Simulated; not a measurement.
# HfGeTe: what the electrons do

Space group P4/nmm; not relaxed (largest force 0.7 eV/Å); the calculation finds a residual pressure of about 2 GPa at this fixed cell.

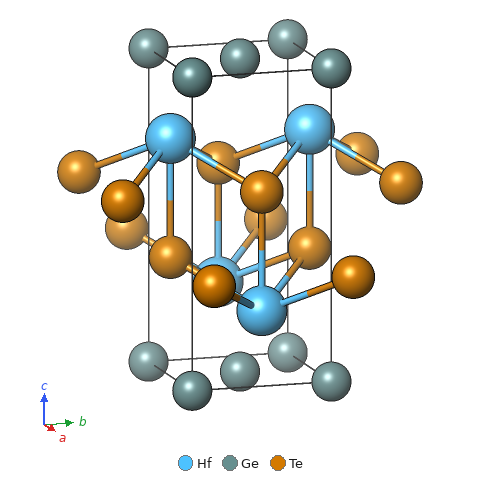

The conventional cell.

The calculation's input:

```
crystal:
  lattice:
    - [3.87, 0.0, 0.0]
    - [0.0, 3.87, 0.0]
    - [0.0, 0.0, 8.5]
  atoms:
    - { symbol: Hf, position: [0.0, 0.5, 0.241] }
    - { symbol: Hf, position: [0.5, 0.0, 0.759] }
    - { symbol: Ge, position: [0.0, 0.0, 0.0] }
    - { symbol: Ge, position: [0.5, 0.5, 0.0] }
    - { symbol: Te, position: [0.0, 0.5, 0.62] }
    - { symbol: Te, position: [0.5, 0.0, 0.38] }
basis:
  ecutwfc: 500
  fft_grid_basis: typed
kpoints:
  mp_grid: { grid: [8, 8, 4] }
hamiltonian:
  xc: pbe
scf:
  occupations: { method: gaussian, width: 0.05 }
output:
  forces: true
  stress: true
  eigenvalues: true
  bader: true
  write_density: true
  volumetric_format: npy
  elf: true
```

Launched as:

```sh
dft run input.yaml --threads 2 --pin off --max-ram 4096MiB --backend cpu --events-out ev --progress --plain --runs-dir out
```

The picture shows the conventional cell (a = 3.87 Å, b = 3.87 Å, c = 8.50 Å, α = 90.00°, β = 90.00°, γ = 90.00°).

All numbers below come from DFT PBE, scalar-relativistic, plane waves, PAW.

Core electrons are frozen (PAW), so the maps are meaningful between the atoms, not at the nuclei.

Part 1: Bonding charge

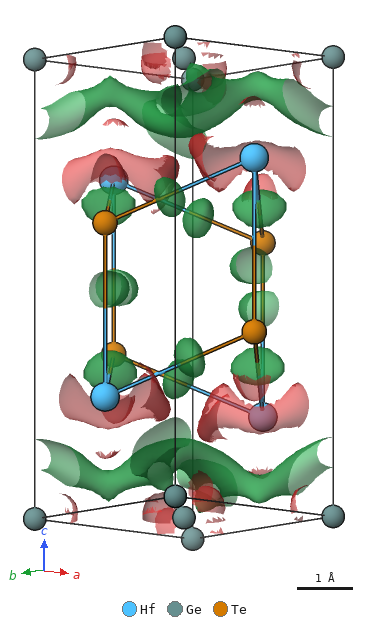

*Density of the crystal less the sum of free-atom densities: green surfaces at +0.04 and red ones at −0.04 e/Å³, in the conventional cell seen at an oblique angle (the regions close to the nuclei are left out). Cores are masked to 1.0 Å (Hf), 0.8 Å (Ge) and 0.9 Å (Te).*

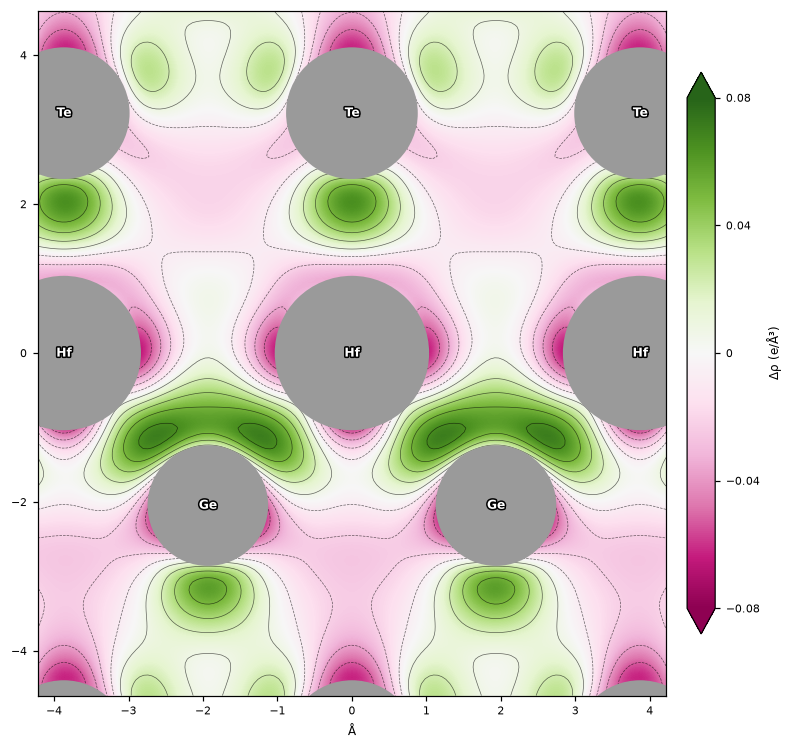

The same field as a map on the (010) plane of the conventional cell, with grey discs over the atomic cores.

Question: Describe the bonding charge.

Answer: Ge–Ge (2.74 Å): Δρ is +0.03 e/Å³ at the midpoint (this contact isn't in the plane drawn). Ge–Hf (2.82 Å): Δρ is +0.06 e/Å³ at the midpoint. Hf–Te (2.98 Å): Δρ is +0.05 e/Å³ at the midpoint (this contact isn't in the plane drawn). Te–Te (3.41 Å): Δρ is about zero at the midpoint (this contact isn't in the plane drawn). Over the whole cell, outside the masked cores, the largest gain, 0.07 e/Å³, lies 1.2 Å from a germanium nucleus and 1.7 Å from a hafnium one, and the largest loss lies at the edge of the masked cores of Hf and Te. In all about 0.21 e an atom is rearranged against the free atoms. Bader charges: Hf +1.50, Ge −0.64 and Te −0.86 e.

Part 2: States by energy

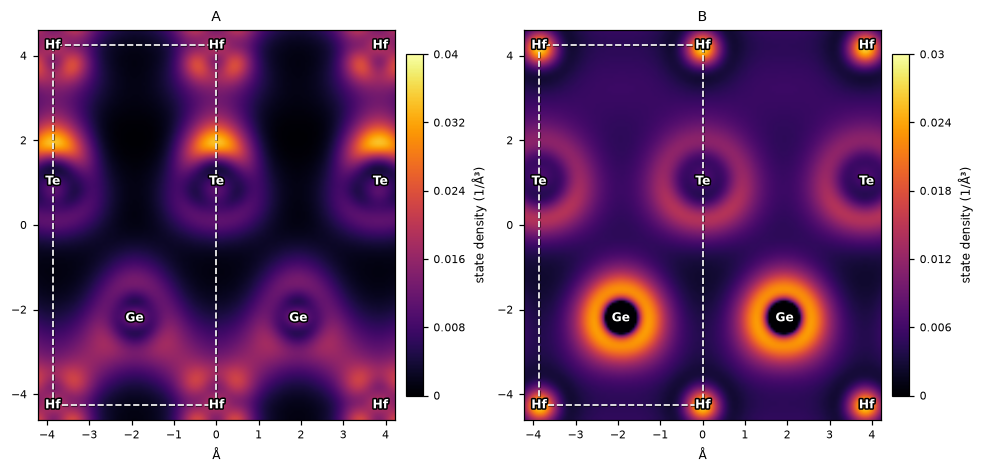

HfGeTe: densities of the states in two energy windows, on the (010) plane of the conventional cell.

Question: The windows, about the Fermi level, are −9.2 to −4.6 eV and −1.2 to 0.0 eV. Which panel shows which?

Answer: Panel A: −1.2 to 0.0 eV, the filled states just under the Fermi level, mainly Hf 5d (40 %), Te 5p (30 %) and Ge 4p (25 %).
Panel B: −9.2 to −4.6 eV, the middle third of the occupied valence band, mainly Te 5p (40 %), Ge 4s (20 %) and Ge 4p (15 %).
The characters are Löwdin shares on a minimal set of atomic orbitals.

Part 3: Change of volume

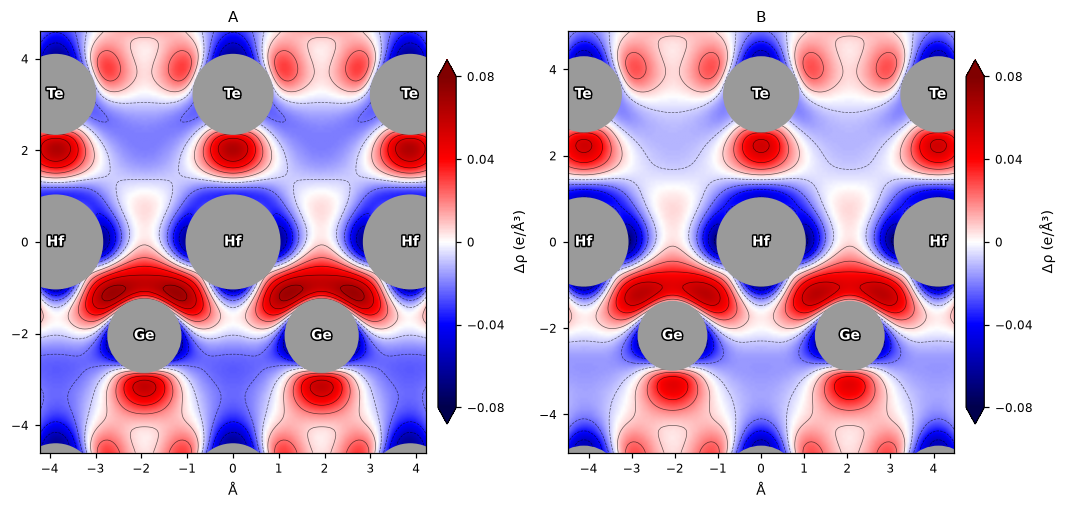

HfGeTe: deformation density on the (010) plane of the conventional cell at two volumes, with the same fractional coordinates and one colour scale. Grey discs cover the cores.

Question: How do the two volumes compare, and how does the bonding charge respond?

Answer: B is the larger cell: B has 120 % of the volume of A.
- From A to B, Ge–Hf goes from 2.82 to 2.99 Å, and Δρ at its midpoint from +0.06 to +0.05 e/Å³.
- The pressure is 2 GPa in A and −11 GPa in B.
- Bader charges in A: Hf +1.50, Ge −0.64 and Te −0.86 e; in B: Hf +1.54, Ge −0.64 and Te −0.90 e.
- The rearranged charge is 0.21 e an atom in A and 0.22 e in B.
- The scaled cell isn't relaxed: forces reach 0.5 eV/Å.

Part 4: Moving an atom

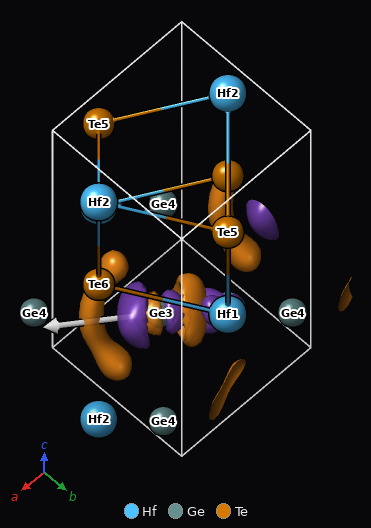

Ge3 was moved by 0.05 Å roughly along [1 −1 0] in the axes of the cell drawn (arrow, not to scale). Change of the density less the rigid motion of the neutral atom's own density: orange surfaces at +0.004 and purple ones at −0.004 e/Å³, in the cell of the calculation (origin moved) seen along [111].

Not relaxed before the move (largest force component 0.7 eV/Å).

Question: Describe the electronic response.

Answer: About 0.04 e is rearranged in the cell. Outside the cores the largest gain lies at the edge of the masked core of Ge, and the largest loss lies there too, on other sides.

Question: How much does the computed force on the atom change?

Answer: The force on it changes by 0.23 eV/Å along the move, against it: a stiffness of about 4.7 eV/Å² for this sublattice shift.

Part 5: Putting it together

Charge passes from Hf (Pauling electronegativity 1.30, the largest loss an atom) to Te (2.10, the largest gain), the direction that the scale predicts; the Bader charges fall short of whole formal charges, as they usually do. The two pressures give a mean stiffness −ΔP/Δln V of about 72 GPa over this range, with the atoms held at their fractional positions.

Run times: 41 s (base cell), 22 s (state densities), 36 s (scaled cell) and 120 s (moved atom), on 2 threads of Arm Neoverse V1 (shared host).
